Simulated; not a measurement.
**Cs2PbI2Cl2: density, localisation and related maps**

The calculation's input:

```
crystal:
  lattice:
    - [-2.8820482376, 2.8820482376, 9.7442109647]
    - [2.8820482376, -2.8820482376, 9.7442109647]
    - [2.8820482376, 2.8820482376, -9.7442109647]
  atoms:
    - { symbol: Cs, position: [0.3685183005, 0.3685183005, 0.0] }
    - { symbol: Cs, position: [0.6314816995, 0.6314816995, 0.0] }
    - { symbol: Pb, position: [0.0, 0.0, 0.0] }
    - { symbol: I, position: [0.1662524923, 0.1662524923, 0.0] }
    - { symbol: I, position: [0.8337475077, 0.8337475077, 0.0] }
    - { symbol: Cl, position: [0.5, 0.0, 0.5] }
    - { symbol: Cl, position: [0.0, 0.5, 0.5] }
basis:
  ecutwfc: 420
kpoints:
  mp_grid: { grid: [6, 6, 6] }
hamiltonian:
  xc: pbe
  dispersion: d3bj
scf:
  occupations: { method: gaussian, width: 0.02 }
output:
  forces: true
  stress: true
  eigenvalues: true
  write_density: true
  write_potential: true
  elf: true
  volumetric_format: npy
relax:
  adjacent_minimum: "off"
  f_tol: 0.005
  max_steps: 50
  cell: { stress_tol: 0.05 }
```

Launched as:

```sh
dft run input.yaml --threads 4 --pin off --max-ram 10240MiB --backend cpu --events-out ev --progress --plain --runs-dir out
```

Below, planes, directions and counts refer to the conventional cell (a = 5.68 Å, b = 5.68 Å, c = 19.04 Å, α = 90.00°, β = 90.00°, γ = 90.00°).

The fields are those of the run's last geometry, not of the input's.

Space group I4/mmm; a cell that goes back to a database of computed crystals (as listed there, or changed since), not necessarily the ambient phase.

The calculation used DFT PBE+D3(BJ), scalar-relativistic, plane waves, PAW.

In a PAW calculation such maps are meaningful between the atoms, not at the nuclei.

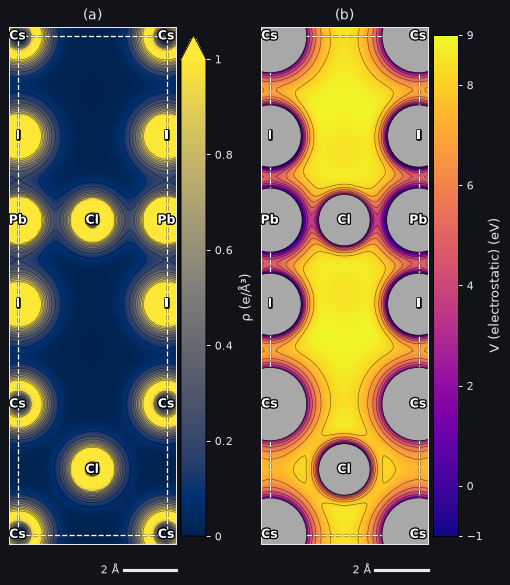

Figure 1. (a) valence pseudo-density; (b) electrostatic potential energy of an electron on the (010) plane of the conventional cell. Grey discs cover the atomic cores in the potential map.

Describe what can be read from this map.

- The section cuts through Cs, Pb, I and Cl sites.
- Pb–Cl (2.84 Å): ρ is about 0.25 e/Å³ halfway.
- Pb–I (3.21 Å): ρ at the midpoint is about 0.21 e/Å³.
- Cs–Cl (3.78 Å): the density is about 0.04 e/Å³ at the midpoint.
- Cs–I (3.82 Å): ρ at the midpoint is about 0.07 e/Å³.
- Between the atoms the lowest density in this plane is 0.003 e/Å³.
- Outside the cores the potential energy rises away from the atoms and is highest about 2.3 Å from the nearest atoms; its zero is arbitrary.

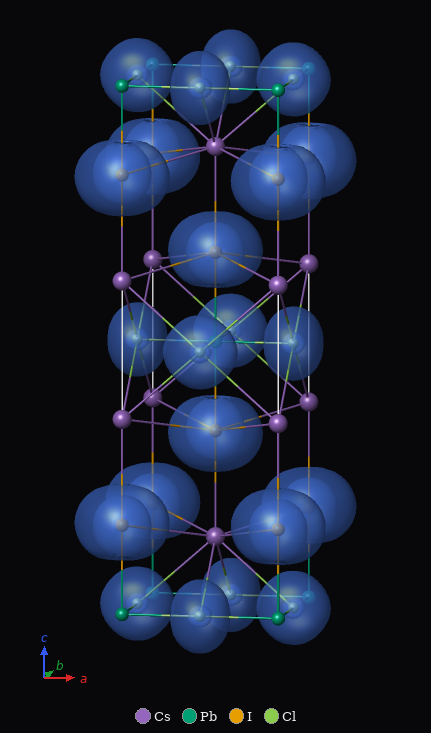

Figure 2. Isosurface of the electron localisation function at 0.7 (blue), seen slightly off an axis. Core shells and regions of very low density are left out. Sticks mark near contacts.

What do the ELF domains correspond to?

The ELF exceeds this value in four regions wrapped around Cl (the valence shell of each) and four regions wrapped around I (the valence shell of each), counted in one cell of 14 atoms. Any copies at cell faces, edges or corners count once.


Pb–Cl (2.84 Å): the ELF peaks at about 0.85 in the valence shell of Cl, 0.8 Å from its nucleus, and drops to about 0.20 between the two atoms. Pb–I (3.21 Å): the ELF is about 0.35 at the midpoint.

Does the calculation make it a metal, or give it a gap?

It is gapped, with a Kohn–Sham gap of 2.4 eV at the computed k-points (the band edges may lie off the mesh, which would make the gap smaller).

Cost: the PBE+D3(BJ) cell relaxation behind this (7 atoms in its input) took 47 s on 4 threads of Arm Neoverse V2, with a peak memory of 1.1 GiB. The host was shared, and the program was a development build.
